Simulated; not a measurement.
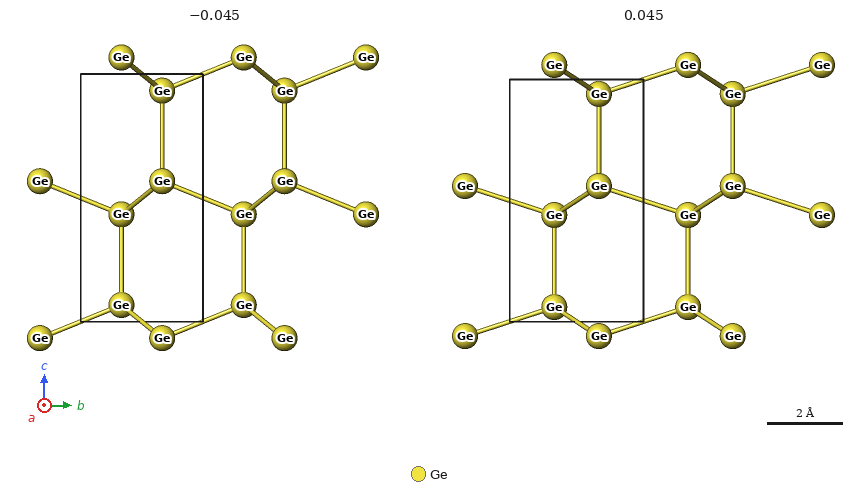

A crystal of Ge (set up in P6_3/mmc), under biaxial strain in the a–b plane (c and atoms relaxed), with energies (extrapolated to zero smearing) counted from the relaxed crystal, which is the row at zero. The picture shows the first and the last member. The picture is a ball-and-stick view of the cell of the calculation, repeated 1 × 2 × 1 with one cell outlined, seen along the a axis.

Computed with an electronic-structure code: DFT r2SCAN, scalar-relativistic, plane waves, PAW. Set-up: plane-wave cutoff 500 eV; k-point mesh 12 × 12 × 6; occupations gaussian; smearing width 0.01 eV; no spin polarisation; force threshold 0.008 eV/Å.

```tsv
strain	energy (meV/atom)	a (Å)	c (Å)
−0.045	60.11	3.816	6.688
−0.03	25.77	3.876	6.656
−0.015	6.20	3.936	6.627
0.0	0.00	3.996	6.603
0.015	5.66	4.056	6.579
0.03	?	?	?
0.045	46.82	4.175	6.541
```

Question: Fill in the missing row.

Answer: A parabola through three neighbouring rows (0.0, 0.015, 0.045) gives, with Lagrange weights, (−0.3333)(0.00) + (1.0000)(5.66) + (0.3333)(46.82) = 21.27 meV/atom. The calculation gives 21.68 meV/atom (a = 4.116 Å, c = 6.558 Å). The estimate is 0.41 meV/atom too low. From the first member to the last: Ge–Ge 2.378 → 2.535 Å, Ge–Ge 2.448 → 2.486 Å.

The whole series:

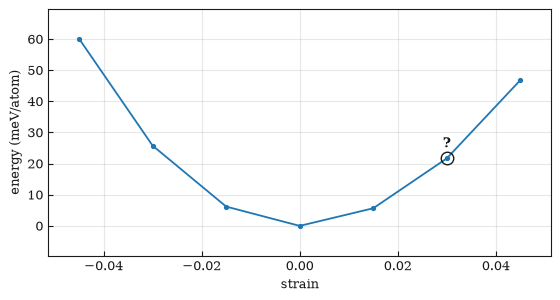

Whether another phase lies lower wasn't checked.

Wall times with 4 atoms in the input, where recorded: r2SCAN single point, 46 s on one thread of Intel Xeon at 2.5 GHz (Skylake/Cascade Lake); r2SCAN cell relaxation (6 runs), 3.3 to 3.9 min each on one thread of AMD EPYC (Zen 3). The times give a sense of scale, and aren't a controlled comparison. The hosts were shared with other jobs. The program was a development build.
